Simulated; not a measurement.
**Ni: density, localisation and related maps**

```cif
data_structure
_symmetry_space_group_name_H-M 'P 1'
_symmetry_Int_Tables_number 1
_cell_length_a 3.4696
_cell_length_b 3.4596
_cell_length_c 3.4694
_cell_angle_alpha 90.000
_cell_angle_beta 90.162
_cell_angle_gamma 90.000
_cell_volume 41.64
loop_
_atom_site_label
_atom_site_type_symbol
_atom_site_fract_x
_atom_site_fract_y
_atom_site_fract_z
_atom_site_occupancy
Ni1 Ni 0.00000 0.00000 0.00000 1
Ni2 Ni 0.50000 0.00000 0.50000 1
Ni3 Ni 0.50000 0.50000 0.00000 1
Ni4 Ni 0.00000 0.50000 0.50000 1
```

Space group I4/mmm (the run itself found P-1); a cell that goes back to a database of computed crystals (as listed there, or changed since), not necessarily the ambient phase; computed pressure about 10 GPa in this cell; spin-polarised.

Method: Kohn-Sham DFT of a periodic cell, PBE, built-in PAW.

The density is the valence pseudo-density of a PAW calculation; it isn't the true density close to the nuclei.

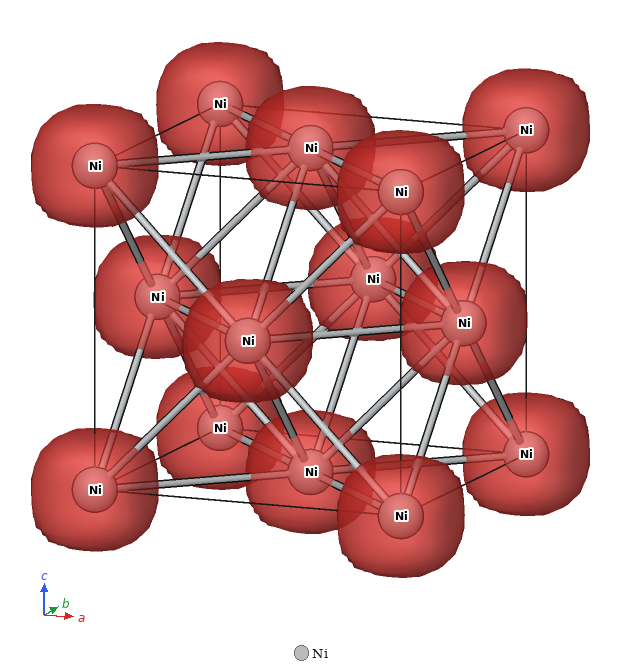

Figure 1. Isosurface of the magnetisation density (up minus down) at +0.1 e/Å³ (red), seen slightly off an axis. Sticks mark near contacts.

### Describe the spin distribution.

The largest spin moments sit on Ni: +0.7 μB (×4) in one cell of 4 atoms: parallel main moments (a ferromagnetic arrangement) in this solution. The cell of the calculation (2 atoms) carries 1.2 μB of net spin moment.

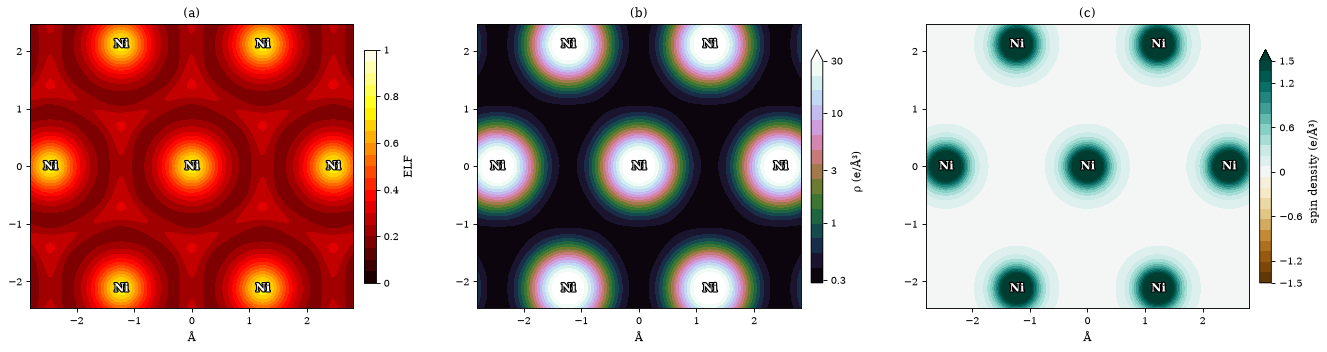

Figure 2. (a) electron localisation function; (b) valence pseudo-density; (c) spin density (up minus down) on the (111) plane of the cell of the magnetic structure.

### What do the fields say about this system?

Atoms in the plane: Ni. Ni–Ni (2.45 Å): ρ at the midpoint is about 0.34 e/Å³; the ELF is about 0.25 at the midpoint (no shared electron pair shows on this line). Between the atoms the lowest density in this plane is 0.28 e/Å³. The features right at Ni lie inside the PAW spheres, where the map follows smoothed inner orbitals and isn't to be read closely.

### Metal or insulator at this level of theory?

It is metallic or semimetallic at this level of theory: no gap opens.

Cost: the PBE cell relaxation behind this (2 atoms in its input) needed 3.7 min of wall time on 2 threads of Intel Xeon at 2.7 GHz, with a peak memory of 0.46 GiB. The command was `dft run input.yaml --threads 2 --pin off --max-ram 5632MiB --backend cpu --events-out ev --progress --plain --runs-dir out`. The host was shared, so the time is rough. The program was a development build.
